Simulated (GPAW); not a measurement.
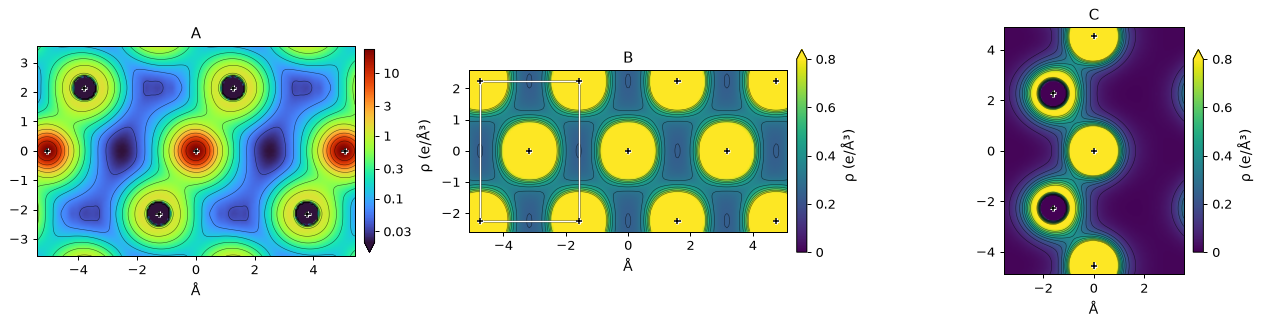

The valence pseudo-density of 3 systems, each on a plane through atoms (crosses mark nuclei in the plane).

Theory: Kohn-Sham DFT of a periodic cell, PBEsol, PAW data sets made by gpaw-setup for the functional in GPAW 26.7.0.

System 1: Mo, the (011) plane of the conventional cell. Space group Im-3m; a cell that goes back to a database of computed crystals (as listed there, or changed since), not necessarily the ambient phase; computed pressure about −10 GPa in this cell.

```
CELL_PARAMETERS angstrom
3.16762 0.00000 0.00000
0.00000 3.16762 0.00000
0.00000 0.00000 3.16762
ATOMIC_POSITIONS crystal
Mo 0.00000 0.00000 0.00000
Mo 0.50000 0.50000 0.50000
```

System 2: HgTe, the (011) plane of the conventional cell. Space group F-43m.

```
CELL_PARAMETERS angstrom
6.42900 0.00000 0.00000
0.00000 0.00000 -6.42900
0.00000 6.42900 0.00000
ATOMIC_POSITIONS crystal
Hg 0.50000 0.50000 0.00000
Hg 0.00000 0.50000 0.50000
Hg 0.00000 0.00000 0.00000
Hg 0.50000 0.00000 0.50000
Te 0.75000 0.75000 0.25000
Te 0.25000 0.75000 0.75000
Te 0.25000 0.25000 0.25000
Te 0.75000 0.25000 0.75000
```

System 3: PtSe2, the (110) plane of the conventional cell. Space group P-3m1; not relaxed (largest force 0.4 eV/Å); computed pressure about 2 GPa in this cell.

```xyz
3
Lattice="3.7240 0.0000 0.0000 -1.8620 3.2251 0.0000 0.0000 0.0000 5.0620" Properties=species:S:1:pos:R:3 pbc="T T T"
Pt    0.0000    0.0000    0.0000
Se    1.8620    1.0750    3.7965
Se    0.0000    2.1501    1.2655
```

Match each panel to its system.

Answer. Panel A is system 3, PtSe2: the plane holds Pt and Se. Pt–Se (2.49 Å): ρ at the midpoint is about 0.59 e/Å³. Panel B is system 1, Mo: the plane holds Mo. Mo–Mo (2.74 Å): ρ at the midpoint is about 0.37 e/Å³. Panel C is system 2, HgTe: the plane holds Hg and Te. Hg–Te (2.78 Å): the density is about 0.39 e/Å³ at the midpoint.

Run times: 3 timed runs behind this (PBEsol single point) took 11 to 44 s of wall time each, on one thread of Arm Neoverse V2. The hosts were shared with other jobs.
